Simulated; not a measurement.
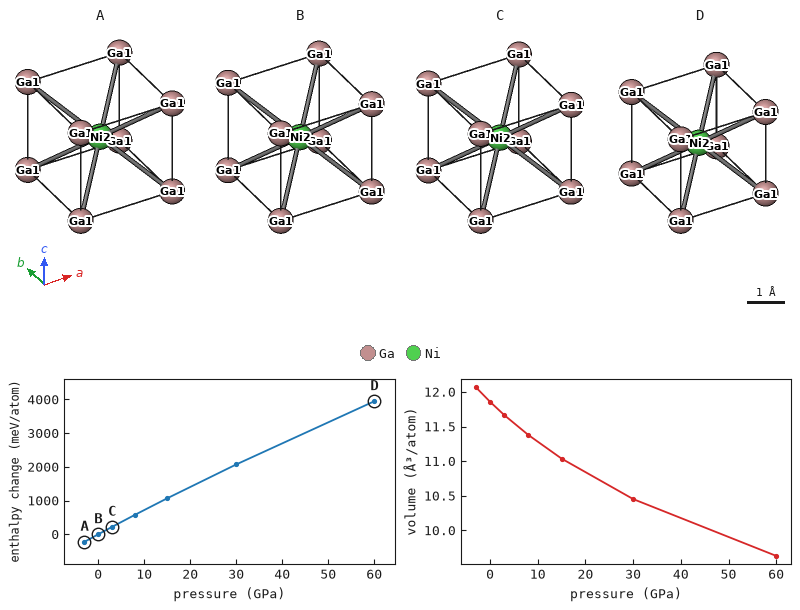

Members of a series of calculations on crystalline GaNi (set up in Pm-3m), marked on the first curve. Style: ball-and-stick. Shown: the cell of the calculation, from a free direction.

All numbers below come from an electronic-structure code, DFT PBEsol, scalar-relativistic, plane waves, PAW. Set-up: plane-wave cutoff 420 eV; occupations gaussian; smearing width 0.1 eV; no spin polarisation. The k-mesh is chosen for each cell (14×14×14, 16×16×16).

Question: Describe the series.

Answer: The structure is relaxed at several pressures. A (pressure −3.0 GPa): enthalpy change −224 meV/atom, volume 12.07 Å³ per atom. B (pressure 0.0 GPa): enthalpy change 0.0 meV/atom, volume 11.86 Å³ per atom. C (pressure 3.0 GPa): enthalpy change 220 meV/atom, volume 11.66 Å³ per atom. D (pressure 60.0 GPa): enthalpy change 3948 meV/atom, volume 9.63 Å³ per atom. The rest compares A with D. The drawn cell changes as follows: a = b = c 2.890 → 2.681 Å (−7.2 %); the volume changes by −20.2 %. Among the bonded contacts that change: Ga–Ni 2.503 → 2.322 Å.

Time and hardware: 7 of the runs behind this (inputs of 2 atoms) took 12 to 15 s of wall time each (median 12 s), on one thread (processor not recorded). Among them: PBEsol cell relaxation, 12 s. The program was a development build.
